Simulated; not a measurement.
The cell of Li2PdO2 in space group Immm. Source of the atomic positions: a calculation's input that goes back to an entry of the Crystallography Open Database (an earlier step may have relaxed or displaced it).

```yaml
crystal:
  lattice:
    - [2.97500, 0.00000, 0.00000]
    - [0.00000, 3.74000, 0.00000]
    - [0.00000, 0.00000, 9.35400]
  atoms:
    - { symbol: Li, position: [0.50000, 0.50000, 0.76500] }
    - { symbol: Li, position: [0.00000, 0.00000, 0.73500] }
    - { symbol: Pd, position: [0.00000, 0.00000, 0.00000] }
    - { symbol: O, position: [0.00000, 0.50000, 0.64300] }
    - { symbol: O, position: [0.50000, 0.00000, 0.85700] }
    - { symbol: Li, position: [0.00000, 0.00000, 0.26500] }
    - { symbol: Li, position: [0.50000, 0.50000, 0.23500] }
    - { symbol: Pd, position: [0.50000, 0.50000, 0.50000] }
    - { symbol: O, position: [0.50000, 0.00000, 0.14300] }
    - { symbol: O, position: [0.00000, 0.50000, 0.35700] }
```

At each point the valence sum V of a Li+ ion is computed from the anions within 5 Å (s = exp((R0 − d)/b), R0 fitted to published crystal structures with b = 0.37 Å; R0: Li+–O 1.449 Å). Points too close to the other cations are excluded (2.0 Å from Pd). The other Li+ ions are ignored. This is an empirical screen for pathways, not an energy calculation.

**Along which directions could Li+ move by this screen (counting the regions that come within 0.6 Å of a Li site)?**

Already below about 0.06 v.u. the regions form one-dimensional channels along [100]. From a mismatch of about 0.30 v.u. the regions form a three-dimensional network. These are grid estimates, good to about 0.1 v.u.

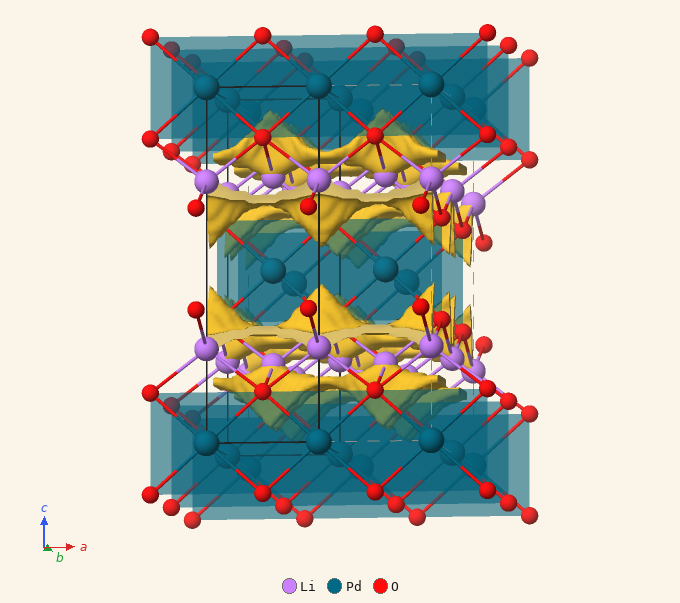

Bond-valence mismatch map for Li+ in Li2PdO2 (Immm, No. 71): the yellow surface encloses the points where |V − 1| < 0.1 v.u. (2×2×1 cells, view from a free direction). Pale faces close the region where the drawn box cuts it. At this level they form one-dimensional channels along [100].

**What is the valence sum at the Li sites themselves?**

1.04 v.u., against the formal 1.

Time and hardware: the LDA single point behind this (5 atoms in its input) took 9.5 s of wall time on one thread (processor not recorded). The program was a development build.
